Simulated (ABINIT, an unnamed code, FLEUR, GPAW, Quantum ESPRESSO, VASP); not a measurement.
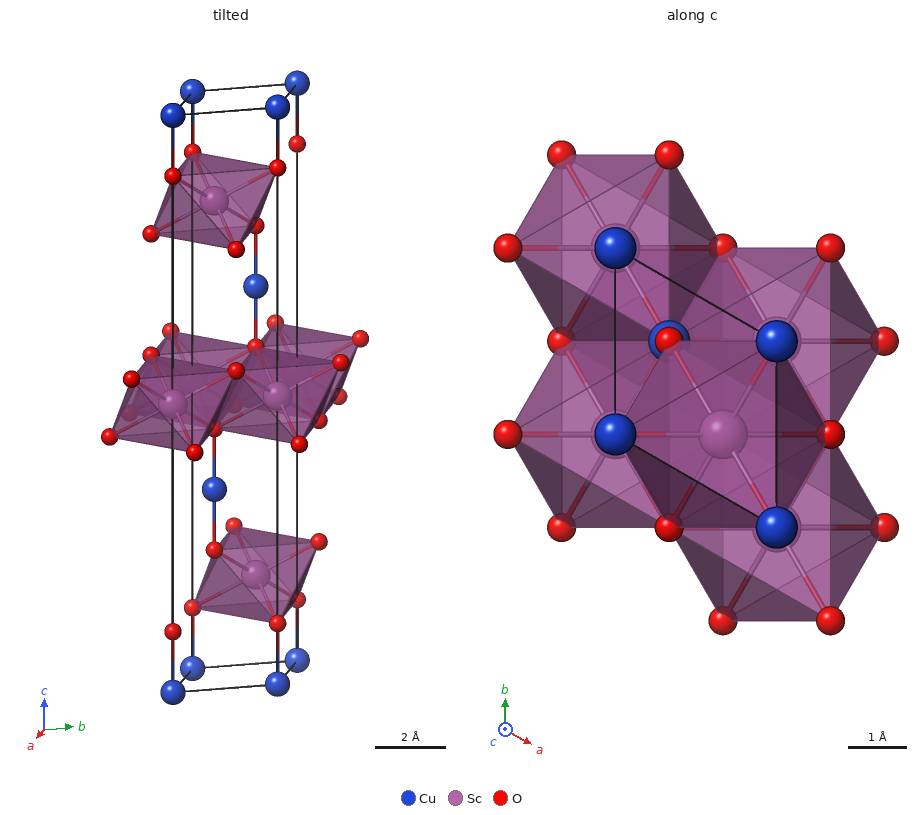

ScCuO₂, delafossite (3R) type, space group R-3m (No. 166), a = 3.216 Å, b = 3.216 Å, c = 17.089 Å, α = 90.00°, β = 90.00°, γ = 120.00°. The crystal in a polyhedral representation, seen slightly off an axis and along the c axis. The conventional unit cell is drawn as a box. Some neighbours outside the box are added. The cell is a structure as deposited in the Crystallography Open Database.

One fixed geometry in six programs or potential sets. Alike in all runs: functional PBE; k mesh 10 × 10 × 10 on the run's cell of 4 atoms; occupations fermi-dirac, width 0.05 eV; no spin polarisation; no spin-orbit coupling. A dash marks a pressure that wasn't computed or isn't reliable.

| program | gap (eV) | pressure (GPa) |
| --- | --- | --- |
| Quantum ESPRESSO (SSSP 1.3 efficiency) | 2.10 | 3.2 |
| unnamed-code LAPW (all-electron) | ? | ? |
| GPAW (PAW data 1.2.1) | 2.11 | 3.6 |
| FLEUR (all-electron) | 2.10 | - |
| VASP (PBE potentials, release 64 Cu, Sc_sv, O) | 2.12 | 3.9 |
| ABINIT (JTH PAW PBE v2.0) | 2.10 | 2.8 |

Question: What does unnamed-code LAPW (all-electron) give?

Answer: A gap of 2.10 eV and a pressure of 2.9 GPa. The other rows span 2.10 to 2.12 eV and 2.8 to 3.9 GPa.

Gaps are the least found among the computed k-points, which can miss the band edges. Plane-wave pressures hold the error of each finite cutoff.

The runs:

- unnamed code: 67 s of wall time on 2 threads of an Intel Xeon Platinum 8259CL (Skylake/Cascade Lake), started by `dft run input.yaml --threads 2 --pin off --max-ram 6144MiB --backend cpu --events-out ev --progress --plain --runs-dir out`.
- GPAW: started by `OMP_NUM_THREADS=1 python run.py`.
- FLEUR: started by `inpgen -f crystal.txt -profile fastHighL; fleur_MPI`.
- VASP: started by `mpirun -np 1 vasp_std > vasp.out`.
- ABINIT: started by `abinit run.abi > log 2>&1`.

Each run was timed once on a shared host, so it is rough. A time includes anything else that the run computed. The unnamed code was a development build. The version of Quantum ESPRESSO was 7.5.
